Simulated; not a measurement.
Single-point calculation, with input and output: SnSe (part 2 of 2)

SnSe (slab, 12 atoms in the cell); DFT PBE, scalar-relativistic, plane waves, PAW, no spin polarisation; cutoff 420 eV, 8×6×1 k-mesh, Gaussian smearing of 0.05 eV. The structure derives from an entry of the Crystallography Open Database. It belongs to a series of runs on one base structure; here: (1 1 0) slab cut from the bulk.

Geometry of the input (Å; fractional positions):
```
4.2862  0.0000  0.0000
0.0000  6.0616  0.0000
0.0000  0.0000  25.7155
Sn 0.5000  0.5000  0.2917
Se 0.5000  0.0000  0.2917
Sn 0.0000  0.0000  0.3750
Se 0.0000  0.5000  0.3750
Sn 0.5000  0.5000  0.4583
Se 0.5000  0.0000  0.4583
Sn 0.0000  0.0000  0.5417
Se 0.0000  0.5000  0.5417
Sn 0.5000  0.5000  0.6250
Se 0.5000  0.0000  0.6250
Sn 0.0000  0.0000  0.7083
Se 0.0000  0.5000  0.7083
```

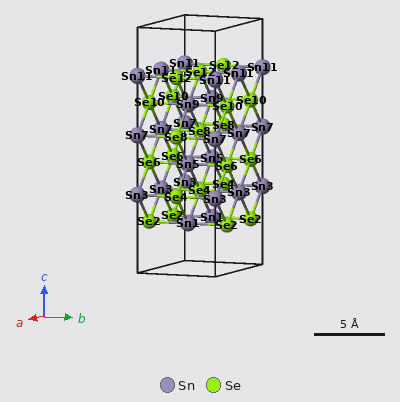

The structure (ball-and-stick view of the 2 × 1 repeat of the cell, with the vacuum cut short, seen slightly off an axis; atoms are numbered from 1 in the order of the input). An atom can appear more than once, as a periodic image.

## The program's output, continued
```
SCF iter   1: F=—  HF=-68963.543837 eV  |F-HF|=—  |Δ(HF+E_count)|=         —  Δρ=1.58e-3  dr2=5.40e-2  ethr=1.77e-3  p=-0.000 e·Å  D=-1.16e-14 V/Å  ΔV_dip=0.00 eV  dr2_dipole=2.32e-8  V_vac-E_F(+/−)=4.41/4.41 eV  ⟨swp⟩=7.2  Hψ=8569  notcnv=0  defer=30
efield: sawtooth ramp at fractional position 0.9800 (placed from the atoms, in the widest stretch of the axis that holds none; the zero of the levels goes with the place), width 0.0400; the density the first Hamiltonian is built on has a dipole p = -0.000 e·Å; the dipole correction subtracts the counter field D = -1.16e-14 V/Å, which shifts the + side's vacuum level by +0.00 eV against the − side's; the planar-averaged density in the ramp window peaks in size at 1.5e-5 e/Å³
preconditioner: auto → Resta (q_TF=auto, 2.193 Å⁻¹)  ε∞=2.9  [insulator: Δε(μ)=0.361 eV  Ē_g=8.133 eV  σ=0.050 eV  W_gap=1.00  n_scr=126 (ndim 8)  ℏωp=11.1 eV  f_vac=0.465  D(μ)=0.00/eV (n_scr^D=0)  ε∞_Penn≈2.9  vacuum switching on, ρ_ref=4.8e-3 e/Å³]
SCF iter   2: F=—  HF=-68963.530555 eV  |F-HF|=—  |Δ(HF+E_count)|=   1.33e-2  Δρ=7.10e-4  dr2=6.92e-3  ethr=3.00e-5  p=0.000 e·Å  D=2.46e-5 V/Å  ΔV_dip=-0.00 eV  dr2_dipole=6.71e-7  V_vac-E_F(+/−)=4.36/4.36 eV  ⟨swp⟩=2.8  Hψ=3788  notcnv=0  defer=186
SCF iter   3: F=—  HF=-68963.530778 eV  |F-HF|=—  |Δ(HF+E_count)|=   2.23e-4  Δρ=3.88e-4  dr2=5.38e-3  ethr=3.84e-6  p=-0.000 e·Å  D=-8.53e-5 V/Å  ΔV_dip=0.00 eV  dr2_dipole=8.29e-6  V_vac-E_F(+/−)=4.39/4.39 eV  ⟨swp⟩=2.6  Hψ=3210  notcnv=0  defer=186
SCF iter   4: F=—  HF=-68963.530853 eV  |F-HF|=—  |Δ(HF+E_count)|=   7.46e-5  Δρ=2.26e-4  dr2=2.16e-3  ethr=2.99e-6  p=0.001 e·Å  D=2.38e-4 V/Å  ΔV_dip=-0.01 eV  dr2_dipole=6.23e-5  V_vac-E_F(+/−)=4.36/4.36 eV  ⟨swp⟩=2.0  Hψ=2212  notcnv=0  defer=186
SCF iter   5: F=—  HF=-68963.530866 eV  |F-HF|=—  |Δ(HF+E_count)|=   1.37e-5  Δρ=1.07e-4  dr2=6.62e-4  ethr=1.20e-6  p=-0.002 e·Å  D=-5.89e-4 V/Å  ΔV_dip=0.02 eV  dr2_dipole=3.85e-4  V_vac-E_F(+/−)=4.38/4.36 eV  ⟨swp⟩=2.0  Hψ=2135  notcnv=0  defer=186
SCF iter   6: F=—  HF=-68963.530895 eV  |F-HF|=—  |Δ(HF+E_count)|=   2.91e-5  Δρ=7.30e-5  dr2=5.68e-4  ethr=3.68e-7  p=0.002 e·Å  D=6.26e-4 V/Å  ΔV_dip=-0.02 eV  dr2_dipole=4.34e-4  V_vac-E_F(+/−)=4.36/4.38 eV  ⟨swp⟩=2.0  Hψ=2197  notcnv=0  defer=186
SCF iter   7: F=—  HF=-68963.530882 eV  |F-HF|=—  |Δ(HF+E_count)|=   1.37e-5  Δρ=3.74e-5  dr2=1.13e-4  ethr=3.16e-7  p=0.001 e·Å  D=2.74e-4 V/Å  ΔV_dip=-0.01 eV  dr2_dipole=8.26e-5  V_vac-E_F(+/−)=4.37/4.37 eV  ⟨swp⟩=1.4  Hψ=1936  notcnv=0  defer=186
SCF iter   8: F=—  HF=-68963.530881 eV  |F-HF|=—  |Δ(HF+E_count)|=   1.10e-6  Δρ=1.24e-5  dr2=7.67e-6  ethr=6.26e-8  p=0.000 e·Å  D=6.64e-5 V/Å  ΔV_dip=-0.00 eV  dr2_dipole=4.98e-6  V_vac-E_F(+/−)=4.37/4.37 eV  ⟨swp⟩=1.6  Hψ=1965  notcnv=0  defer=186
SCF iter   9: F=—  HF=-68963.530832 eV  |F-HF|=—  |Δ(HF+E_count)|=   4.87e-5  Δρ=2.90e-6  dr2=1.64e-7  ethr=4.26e-9  p=0.000 e·Å  D=7.50e-6 V/Å  ΔV_dip=-0.00 eV  dr2_dipole=5.92e-8  V_vac-E_F(+/−)=4.37/4.37 eV  ⟨swp⟩=2.0  Hψ=2612  notcnv=0  defer=235
SCF iter  10: F=-68963.530832 eV  HF=-68963.530832 eV  |F-HF|=7.99e-9  |Δ(HF+E_count)|=   1.15e-7  Δρ=9.77e-7  dr2=8.53e-9  ethr=5.56e-11  p=0.000 e·Å  D=6.54e-7 V/Å  ΔV_dip=-0.00 eV  dr2_dipole=3.25e-10  V_vac-E_F(+/−)=4.37/4.37 eV  ⟨swp⟩=16.8  Hψ=17305  notcnv=0
SCF 1 converged in 10 iterations: F = -68963.530832 eV  dr2 = 8.53e-9
  greatest PAW one-centre occupation: 1.000 electrons in one spin orbital (limit 2), on the Se atom at site 7 (counted from 0), in its partial waves of l = 2
WARN: The output density's exchange-correlation potential varies sharply where the density is thin. Do not read a vacuum level from v_tot or v_xc, or from such a field of the output density. On a cell that repeats whose density bears no net charge and no dipole along the vacuum's axis use v_es (v_loc + v_h of the components); under efield.dipole_correction with no amplitude use v_es + v_field, which holds any external_charges[].barrier, or the levels of the report's work_function block, which leave it out; under a non-zero efield.amplitude the vacuum is tilted and has no level; on a cell that repeats and bears such a dipole with no correction it is tilted too, and efield.dipole_correction with no amplitude gives each side of its ramp a level where efield: is served; in a cell that repeats whose density bears a net charge (total_charge, or a fill off its count) it is curved and has none; of a slab under crystal.periodic whose density bears no net charge use v_es, which has a level on each side, short of where the two are joined; of another it falls or rises all the way out and has none; of a slab beside external_charges read slab_vacuum_level instead, which it has where they leave it neutral. The grid or the basis barely resolves most such structure, and the values can differ between equally converged runs; as a rule a tighter scf.convergence.dr2_threshold does not remove it. Where the density itself ripples (under the LDA too) a higher basis.ecutwfc lessens it. The files hold the spikes' plane waves up to the density's cutoff. Files: v_tot_of_output_density and the like, and their columns of v_z.tsv (output.write_potential); v_xc_of_output_density and the like, and their columns of v_comp_z.tsv (output.write_potential_components). Measured: with its Gaussian average of σ = 0.25 Å subtracted twice, the exchange-correlation potential is over 0.1 eV at 20 of the grid points where the equally averaged density (valence and model cores) is under 1e-3 e/Å³, and 0.141 eV at the most among them, at an averaged density of 1.2e-8 e/Å³. See output.write_potential in the manual, Limitations
SCF converged after 10 iterations
Free energy (F): -68963.530832 eV
Harris-Foulkes:  -68963.530832 eV  (|F-HF|=7.99e-9)
Internal energy: -68963.530832 eV  (E = F + TS)
E sigma→0 (E₀):  -68963.530832 eV
Entropy (-TS):   -0.000000 eV (-0.000 meV/atom)
Fermi energy:    2.174438 eV
Dipole field:    D = -0.000013 V/Å  (p = -0.000047 e·Å, saw-weighted, corrected)
Work function:   Φ+ = 4.3688 eV   Φ− = 4.3684 eV
Levels:          The Fermi level and band energies are counted from a zero that moves with the ramp; work functions are not
--- Per-component energies (eV) ---
  E_band       = -4074.774055
  E_kinetic    = 1809.904017
  E_local      = -143506.770438  (includes V_loc(G=0)·N_el)
  E_nonlocal   = -3771.302912
  E_hartree    = 71669.268146
  E_xc         = -2919.797001
  E_vxc        = -1161.076823  (∫ρ·V_xc dr)
  E_paw        = -36264.485885  (= ΣΔE_a)
  E_vpaw       = -784.051598  (= ΣTr[D̂ρ^β])
  E_aug_tail   = -0.003410  (compensation charges beyond the density's cutoff)
  E_efield     = 0.000000  (sawtooth field / dipole correction)
  E_vefield    = 0.000000  (∫n·V_field dr)
  E_ewald      = 44019.656651
  E_smearing   = -0.000000  (= −TS)
  E_closure    = -0.000000  (closes the sum)
  Σ components = -68963.530832   (vs F -68963.530832, Δ=0.00e0)
--- Forces (eV/Å), atoms counted from 1 ---
  atom   1  Sn    -0.00000000    -0.00000000     0.69471798
  atom   2  Se     0.00000000     0.00000000     0.57494615
  atom   3  Sn    -0.00000000     0.00000000    -0.94370224
  atom   4  Se     0.00000000    -0.00000000    -0.74889232
  atom   5  Sn     0.00000000     0.00000000     0.42474605
  atom   6  Se    -0.00000000    -0.00000000     0.44173842
  atom   7  Sn     0.00000000     0.00000000    -0.42474682
  atom   8  Se    -0.00000000     0.00000000    -0.44173592
  atom   9  Sn    -0.00000000     0.00000000     0.94368872
  atom  10  Se     0.00000000    -0.00000000     0.74890242
  atom  11  Sn    -0.00000000     0.00000000    -0.69472566
  atom  12  Se     0.00000000    -0.00000000    -0.57493251
  max |Σ_I F_I| component: 4.27e-6 eV/Å
--- Stress (GPa, compression-positive) ---
       -0.913804       0.000000      -0.000000
        0.000000      -0.896917      -0.000000
       -0.000000      -0.000000      -1.098280
  P = ⅓ Tr σ = -0.9697 GPa (-9.697 kbar)
--- Band table (eV; the first three rows and the last of 20) ---
  k-point 0: bands = ["-45.6941", "-45.6941", "-45.6930", "-45.6930", "-45.6701", "-45.6701", "-45.6651", "-45.6651", "-45.6603", "-45.6603", "-45.4152", "-45.4152", "-45.4137", "-45.4136", "-45.4111", "-45.4111", "-45.4107", "-45.4107", "-45.4092", "-45.4092", "-44.7343", "-44.7343", "-44.7229", "-44.7229", "-44.7188", "-44.7187", "-44.6870", "-44.6869", "-44.6861", "-44.6861", "-19.8224", "-19.8223", "-19.8166", "-19.8166", "-19.7607", "-19.7607", "-19.7482", "-19.7481", "-19.7435", "-19.7435", "-19.5457", "-19.5365", "-19.5344", "-19.5331", "-19.5310", "-19.5297", "-19.5283", "-19.5268", "-19.5218", "-19.5204", "-19.2015", "-19.2014", "-19.1801", "-19.1801", "-19.1785", "-19.1784", "-19.1561", "-19.1561", "-19.1540", "-19.1540", "-11.4723", "-11.2011", "-10.7520", "-10.4369", "-9.8221", "-9.8207", "-5.1051", "-4.8227", "-4.6026", "-4.0666", "-3.9268", "-3.2225", "-2.9892", "-2.5094", "-1.8088", "-1.2000", "-1.0229", "-0.9746", "-0.7113", "-0.3951", "-0.1609", "-0.0545", "0.0005", "0.1862", "0.4575", "0.8364", "1.0272", "1.1314", "1.3045", "1.8220", "2.8442", "3.6865", "3.8450", "3.8727", "4.4586", "4.6571", "5.0188", "5.2200", "5.6651", "5.8823", "5.9115", "6.0422", "6.2164", "6.2336", "6.4880", "6.5337", "6.6864", "6.9192"]
  k-point 1: bands = ["-45.6941", "-45.6941", "-45.6930", "-45.6930", "-45.6701", "-45.6701", "-45.6651", "-45.6651", "-45.6603", "-45.6603", "-45.4152", "-45.4152", "-45.4137", "-45.4136", "-45.4111", "-45.4111", "-45.4107", "-45.4107", "-45.4092", "-45.4092", "-44.7343", "-44.7343", "-44.7229", "-44.7229", "-44.7188", "-44.7187", "-44.6870", "-44.6869", "-44.6861", "-44.6861", "-19.8223", "-19.8223", "-19.8166", "-19.8166", "-19.7607", "-19.7607", "-19.7482", "-19.7482", "-19.7431", "-19.7431", "-19.5446", "-19.5368", "-19.5345", "-19.5329", "-19.5323", "-19.5282", "-19.5276", "-19.5273", "-19.5221", "-19.5207", "-19.2009", "-19.2008", "-19.1801", "-19.1801", "-19.1786", "-19.1785", "-19.1561", "-19.1560", "-19.1540", "-19.1540", "-11.4163", "-11.1651", "-10.7537", "-10.5029", "-9.8399", "-9.8334", "-5.2823", "-5.0279", "-4.7961", "-4.3460", "-4.1795", "-3.5135", "-2.3266", "-1.9964", "-1.3595", "-1.1257", "-0.9037", "-0.6554", "-0.5740", "-0.1498", "0.0082", "0.0828", "0.0939", "0.3977", "0.4230", "0.9709", "1.0004", "1.1266", "1.2340", "1.8942", "2.6810", "3.5251", "3.7636", "3.7855", "4.3097", "4.6313", "4.7655", "5.2074", "5.3054", "5.4999", "5.5435", "5.8059", "5.8361", "5.9166", "6.0665", "6.3460", "6.4286", "6.7662"]
  k-point 2: bands = ["-45.6941", "-45.6941", "-45.6930", "-45.6930", "-45.6701", "-45.6701", "-45.6651", "-45.6651", "-45.6603", "-45.6603", "-45.4152", "-45.4152", "-45.4137", "-45.4136", "-45.4111", "-45.4111", "-45.4107", "-45.4107", "-45.4092", "-45.4092", "-44.7343", "-44.7343", "-44.7229", "-44.7229", "-44.7188", "-44.7187", "-44.6870", "-44.6869", "-44.6861", "-44.6861", "-19.8223", "-19.8223", "-19.8166", "-19.8166", "-19.7608", "-19.7608", "-19.7482", "-19.7482", "-19.7424", "-19.7424", "-19.5420", "-19.5376", "-19.5346", "-19.5336", "-19.5321", "-19.5287", "-19.5261", "-19.5257", "-19.5229", "-19.5217", "-19.1998", "-19.1997", "-19.1802", "-19.1802", "-19.1787", "-19.1786", "-19.1561", "-19.1560", "-19.1540", "-19.1540", "-11.2618", "-11.0807", "-10.7755", "-10.6760", "-9.8717", "-9.8591", "-5.5414", "-5.3828", "-5.0119", "-4.6462", "-4.5303", "-4.0326", "-1.0970", "-1.0313", "-0.9185", "-0.5383", "-0.5115", "-0.4053", "-0.1175", "-0.1076", "-0.0201", "0.1815", "0.3826", "0.9332", "0.9727", "1.0955", "1.0971", "1.3994", "1.4959", "1.9868", "2.5946", "2.9289", "3.6648", "3.6918", "3.8504", "3.9755", "3.9884", "4.0614", "4.4203", "4.6636", "5.1053", "5.1812", "5.2180", "5.4305", "5.7151", "5.8369", "6.1957", "6.2086"]
  k-point 19: bands = ["-45.6941", "-45.6941", "-45.6929", "-45.6929", "-45.6701", "-45.6701", "-45.6651", "-45.6651", "-45.6603", "-45.6603", "-45.4151", "-45.4151", "-45.4137", "-45.4137", "-45.4111", "-45.4111", "-45.4107", "-45.4107", "-45.4091", "-45.4091", "-44.7343", "-44.7342", "-44.7229", "-44.7229", "-44.7188", "-44.7188", "-44.6870", "-44.6869", "-44.6860", "-44.6860", "-19.8230", "-19.8230", "-19.8125", "-19.8125", "-19.7638", "-19.7638", "-19.7479", "-19.7479", "-19.7387", "-19.7387", "-19.5437", "-19.5437", "-19.5314", "-19.5314", "-19.5281", "-19.5281", "-19.5235", "-19.5235", "-19.5234", "-19.5234", "-19.1930", "-19.1930", "-19.1837", "-19.1837", "-19.1782", "-19.1782", "-19.1642", "-19.1642", "-19.1472", "-19.1472", "-10.7323", "-10.7323", "-10.4844", "-10.4844", "-9.6359", "-9.6358", "-5.6395", "-5.6395", "-5.1182", "-5.1182", "-4.7346", "-4.7346", "-2.1046", "-2.1046", "-1.8325", "-1.8325", "-1.0978", "-1.0978", "-0.6339", "-0.6339", "0.3051", "0.3051", "0.4223", "0.4223", "1.3734", "1.3734", "1.8257", "1.8257", "2.0035", "2.0035", "2.3388", "2.3388", "3.1207", "3.1207", "3.5125", "3.5125", "3.6871", "3.6871", "3.7489", "3.7489", "4.6443", "4.6443", "5.4705", "5.4705", "6.2954", "6.2954", "6.6545", "6.6545"]
```

## Summary

```csv
quantity,value
outcome,converged
electrons treated,180
free energy,−68963.5308 eV
"vacuum level above the Fermi level, top face",4.37 eV
"vacuum level above the Fermi level, bottom face",4.37 eV
Fermi energy,2.174 eV
gap on the k-point mesh,0.34 eV
vacuum level above the Fermi level (upper face),4.37 eV
largest force (length of the vector),0.944 eV/Å
hardware,"1 thread of Intel Xeon (Sapphire Rapids), 32 GiB of memory available, shared host"
wall time,2.1 min
peak memory,1.4 GiB
```

## Notes

Warnings of the run: the exchange-correlation potential is rough where the density is thin.
